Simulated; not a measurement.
# WS$_{2}$: one change and its effect

System: WS$_{2}$ (Pm, 3 atoms in the cell).
Method of the first run: DFT r2SCAN, scalar-relativistic, plane waves, PAW, no spin polarisation.

The structure derives from a Materials Project entry. Text and figures count atoms from 1; the logs count them from 0 in places.

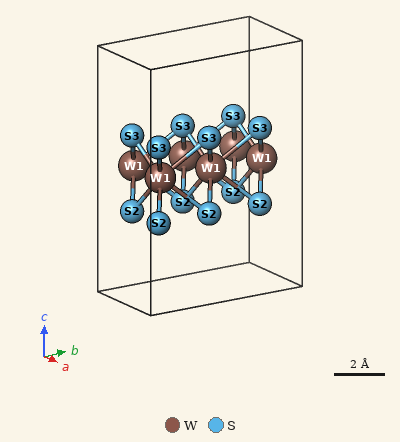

Figure 1. The input geometry (ball-and-stick view of the 2 × 3 repeat of the cell, with the vacuum cut short, seen slightly off an axis; atoms are numbered from 1 in the order of the input). An atom can appear more than once, as a periodic image.

## Input file, the first run
```yaml
crystal:
  lattice:
    - [3.1810954022, 0.0, 0.0]
    - [-1.5905477011, 2.7549094302, 0.0]
    - [0.0, 0.0, 16.9507400035]
  atoms:
    - { symbol: W, position: [0.2341630747, 0.5940689987, 0.0] }
    - { symbol: S, position: [0.6666666667, 0.3333333333, 0.9080224902] }
    - { symbol: S, position: [0.6666666667, 0.3333333333, 0.0919775098] }
basis:
  ecutwfc: 500
kpoints:
  mp_grid: { grid: [12, 12, 2] }
hamiltonian:
  xc: r2scan
scf:
  occupations: { method: gaussian, width: 0.05 }
output:
  forces: true
  stress: true
  eigenvalues: true
```

Launched with:
```bash
dft run input.yaml --threads 2 --pin off --max-ram 5120MiB --backend cpu --events-out ev --progress --plain --runs-dir out
```

Hardware: 2 threads of Intel Xeon (Granite Rapids), 32 GiB of memory available, shared host.

## Output, shortened to warnings, some set-up lines, iterations and results (the first run)
```
Basis set: ecut = 500 eV, 3763 PW (Γ), exchange–correlation on 96×96×500 points (64 copies of the dense FFT grid, shifted against one another)
Symmetry: 2 space group operations
k-points: 148 of 288 (time reversal used)
Initial density: superposition of atomic densities (neutral atoms: chi_scale 0, normalization atom), corrected by the library's trained network
[...]
SCF iter   1: F=—  HF=-12210.666017 eV  |F-HF|=—  |Δ(HF+E_count)|=         —  Δρ=5.64e-3  dr2=5.01e-2  dr2_τ=9.98e-2  ethr=1.77e-3  ⟨swp⟩=9.2  Hψ=18293  notcnv=0
SCF iter   2: F=—  HF=-12210.753261 eV  |F-HF|=—  |Δ(HF+E_count)|=   8.72e-2  Δρ=5.75e-3  dr2=1.42e-1  dr2_τ=7.66e-3  ethr=1.93e-4  ⟨swp⟩=3.4  Hψ=6759  notcnv=0  recentre
SCF iter   3: F=—  HF=-12210.730585 eV  |F-HF|=—  |Δ(HF+E_count)|=   2.27e-2  Δρ=3.41e-3  dr2=9.32e-3  dr2_τ=5.78e-4  ethr=1.93e-4  ⟨swp⟩=3.0  Hψ=4734  notcnv=0
SCF iter   4: F=—  HF=-12210.734529 eV  |F-HF|=—  |Δ(HF+E_count)|=   3.94e-3  Δρ=1.34e-3  dr2=1.40e-3  dr2_τ=1.95e-4  ethr=3.59e-5  ⟨swp⟩=2.2  Hψ=4217  notcnv=0
SCF iter   5: F=—  HF=-12210.735845 eV  |F-HF|=—  |Δ(HF+E_count)|=   1.32e-3  Δρ=2.57e-4  dr2=1.66e-4  dr2_τ=4.61e-6  ethr=5.37e-6  ⟨swp⟩=2.8  Hψ=5119  notcnv=0
SCF iter   6: F=—  HF=-12210.735824 eV  |F-HF|=—  |Δ(HF+E_count)|=   2.12e-5  Δρ=7.52e-5  dr2=8.39e-6  dr2_τ=4.38e-7  ethr=6.37e-7  ⟨swp⟩=2.1  Hψ=3807  notcnv=0
SCF iter   7: F=—  HF=-12210.735825 eV  |F-HF|=—  |Δ(HF+E_count)|=   1.84e-6  Δρ=1.72e-5  dr2=1.70e-7  dr2_τ=2.10e-8  ethr=3.23e-8  ⟨swp⟩=2.6  Hψ=4572  notcnv=0
SCF iter   8: F=-12210.735826 eV  HF=-12210.735826 eV  |F-HF|=2.73e-8  |Δ(HF+E_count)|=   3.93e-7  Δρ=4.39e-6  dr2=1.77e-8  dr2_τ=1.74e-9  ethr=3.85e-10  ⟨swp⟩=9.2  Hψ=15109  …
SCF 1 converged in 8 iterations: F = -12210.735826 eV  dr2 = 1.77e-8
SCF converged after 8 iterations
Free energy (F): -12210.735826 eV
Harris-Foulkes:  -12210.735826 eV  (|F-HF|=2.73e-8)
Internal energy: -12210.735826 eV  (E = F + TS)
E sigma→0 (E₀):  -12210.735826 eV
Fermi energy:    0.962783 eV
--- Per-component energies (eV) ---
  E_band       = -486.926039
  E_kinetic    = 668.543731
  E_local      = -12435.340393  (includes V_loc(G=0)·N_el)
  E_nonlocal   = 58.416618
  E_hartree    = 5896.641960
  E_xc         = -433.530155
  E_vxc        = -450.562431  (∫ρ·V_xc dr)
  E_paw        = -9812.471932  (= ΣΔE_a)
  E_vpaw       = -143.841273  (= ΣTr[D̂ρ^β])
  E_aug_tail   = -0.000045  (compensation charges beyond the density's cutoff)
  E_vtau       = 22.578966  (kinetic-family band-sum trace: ∫τ·v_τ [+ j·A + Jᵃ·Aᵃ] dr)
  E_ewald      = 3847.811872
  E_core_change = -0.807482  (= ΣΔE_core)
  E_smearing   = -0.000000  (= −TS)
  E_closure    = 0.000000  (closes the sum)
  Σ components = -12210.735826   (vs F -12210.735826, Δ=0.00e0)
--- Forces (eV/Å), atoms counted from 1 ---
  atom   1  W      4.51695417     4.11452567    -0.00000000
  atom   2  S     -2.25845733    -2.05725462    -1.11054324
  atom   3  S     -2.25845733    -2.05725462     1.11054324
  max |Σ_I F_I| component: 3.95e-5 eV/Å
--- Stress (GPa, compression-positive) ---
        3.195379       1.477483      -0.000000
        1.477483       0.015184      -0.000000
       -0.000000      -0.000000       3.734995
  P = ⅓ Tr σ = 2.3152 GPa (23.152 kbar)
```

The second run used a changed input.

## The two runs side by side

| quantity | the first run | the second run |
| --- | --- | --- |
| outcome | converged | converged |
| free energy per atom (eV) | −4070.2453 | −4070.4661 |
| gap on the mesh (eV) | 1.24 | 1.89 |
| pressure (GPa) | 2.32 | 0.51 |
| largest force (eV/Å) | 6.110 | 3.000 |
| SCF iterations | 8 | 7 |
| irreducible k-points | 148 | 148 |
| plane waves at Γ | 3763 | 3763 |
| wall time (shared host) | 16 s | 16 s |

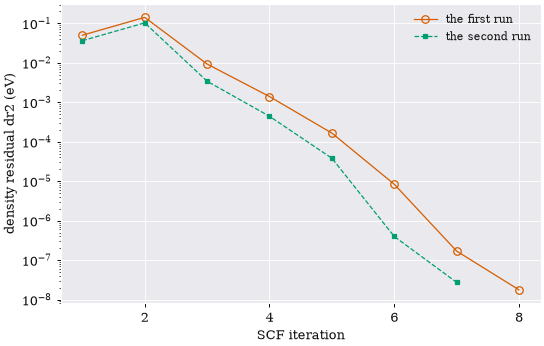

Figure 2. Convergence of the two runs: density residual dr2 against the SCF iteration. The first run takes 8 iterations in all, and the second run takes 7.

Which change of the input explains these differences?

The change (lines with − go, lines with + come):
```diff
-    - { symbol: W, position: [0.2341630747, 0.5940689987, 0.0] }
+    - { symbol: W, position: [0.320047038, 0.7029655006, 0.0] }
```

With the same functional and potentials, the second run lies 220.8 meV per atom lower. The gap on the mesh goes from 1.24 to 1.89 eV. The pressure goes from 2.32 to 0.51 GPa. The largest force goes from 6.110 to 3.000 eV/Å. The SCF takes 7 iterations against 8.

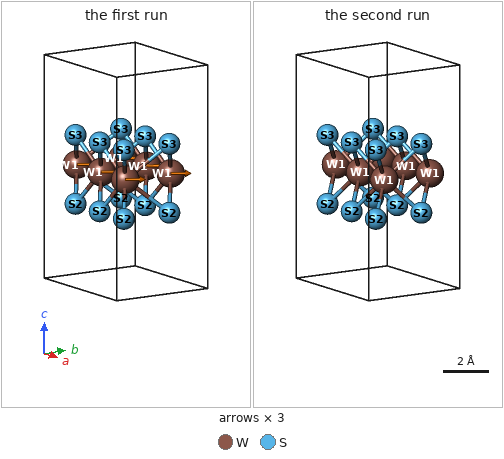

Figure 3. The two input geometries at one scale (ball-and-stick view of the 3 × 2 repeat of the cell, with the vacuum cut short, seen slightly off an axis). The orange arrows on the first give the shifts of the atoms relative to the cell, magnified 3 times. The atom that moves furthest is W1 (0.32 Å). S stays in place. The lattice vectors keep their values. Among the contacts that change: W1–S2 2.573 → 2.336 Å.

## Output, shortened to warnings, some set-up lines, iterations and results (the second run)
```
Basis set: ecut = 500 eV, 3763 PW (Γ), exchange–correlation on 96×96×500 points (64 copies of the dense FFT grid, shifted against one another)
Symmetry: 2 space group operations
k-points: 148 of 288 (time reversal used)
Initial density: superposition of atomic densities (neutral atoms: chi_scale 0, normalization atom), corrected by the library's trained network
[...]
SCF iter   1: F=—  HF=-12211.326032 eV  |F-HF|=—  |Δ(HF+E_count)|=         —  Δρ=5.01e-3  dr2=3.64e-2  dr2_τ=8.77e-2  ethr=1.77e-3  ⟨swp⟩=9.3  Hψ=18296  notcnv=0
SCF iter   2: F=—  HF=-12211.409548 eV  |F-HF|=—  |Δ(HF+E_count)|=   8.35e-2  Δρ=4.95e-3  dr2=1.03e-1  dr2_τ=6.03e-3  ethr=1.40e-4  ⟨swp⟩=3.7  Hψ=7487  notcnv=0
SCF iter   3: F=—  HF=-12211.394841 eV  |F-HF|=—  |Δ(HF+E_count)|=   1.47e-2  Δρ=2.11e-3  dr2=3.42e-3  dr2_τ=3.27e-4  ethr=1.40e-4  ⟨swp⟩=3.0  Hψ=4567  notcnv=0
SCF iter   4: F=—  HF=-12211.398283 eV  |F-HF|=—  |Δ(HF+E_count)|=   3.44e-3  Δρ=4.97e-4  dr2=4.42e-4  dr2_τ=6.12e-5  ethr=1.32e-5  ⟨swp⟩=2.4  Hψ=5107  notcnv=0
SCF iter   5: F=—  HF=-12211.398302 eV  |F-HF|=—  |Δ(HF+E_count)|=   1.84e-5  Δρ=1.21e-4  dr2=3.83e-5  dr2_τ=1.44e-6  ethr=1.70e-6  ⟨swp⟩=2.9  Hψ=5188  notcnv=0
SCF iter   6: F=—  HF=-12211.398303 eV  |F-HF|=—  |Δ(HF+E_count)|=   8.11e-7  Δρ=2.49e-5  dr2=3.99e-7  dr2_τ=3.72e-8  ethr=1.47e-7  ⟨swp⟩=2.3  Hψ=3624  notcnv=0
SCF iter   7: F=-12211.398304 eV  HF=-12211.398304 eV  |F-HF|=2.76e-8  |Δ(HF+E_count)|=   1.54e-6  Δρ=4.94e-6  dr2=2.74e-8  dr2_τ=3.78e-9  ethr=3.85e-10  ⟨swp⟩=10.0  Hψ=16394 …
SCF 1 converged in 7 iterations: F = -12211.398304 eV  dr2 = 2.74e-8
SCF converged after 7 iterations
Free energy (F): -12211.398304 eV
Harris-Foulkes:  -12211.398304 eV  (|F-HF|=2.76e-8)
Internal energy: -12211.398304 eV  (E = F + TS)
E sigma→0 (E₀):  -12211.398304 eV
Fermi energy:    1.098158 eV
--- Per-component energies (eV) ---
  E_band       = -487.460133
  E_kinetic    = 666.798076
  E_local      = -12424.433741  (includes V_loc(G=0)·N_el)
  E_nonlocal   = 57.848388
  E_hartree    = 5891.735501
  E_xc         = -433.180586
  E_vxc        = -450.039970  (∫ρ·V_xc dr)
  E_paw        = -9812.241838  (= ΣΔE_a)
  E_vpaw       = -143.626935  (= ΣTr[D̂ρ^β])
  E_aug_tail   = -0.000046  (compensation charges beyond the density's cutoff)
  E_vtau       = 22.518928  (kinetic-family band-sum trace: ∫τ·v_τ [+ j·A + Jᵃ·Aᵃ] dr)
  E_ewald      = 3842.883424
  E_core_change = -0.807482  (= ΣΔE_core)
  E_smearing   = -0.000000  (= −TS)
  E_closure    = -0.000000  (closes the sum)
  Σ components = -12211.398304   (vs F -12211.398304, Δ=0.00e0)
--- Forces (eV/Å), atoms counted from 1 ---
  atom   1  W      2.07575571    -2.16645445    -0.00000000
  atom   2  S     -1.03787329     1.08322412    -0.24876027
  atom   3  S     -1.03787329     1.08322412     0.24876027
  max |Σ_I F_I| component: 9.13e-6 eV/Å
--- Stress (GPa, compression-positive) ---
       -0.358421       0.746392      -0.000000
        0.746392       1.058537      -0.000000
       -0.000000      -0.000000       0.836529
  P = ⅓ Tr σ = 0.5122 GPa (5.122 kbar)
```

For both runs: Spin–orbit coupling is left out, which matters for W.
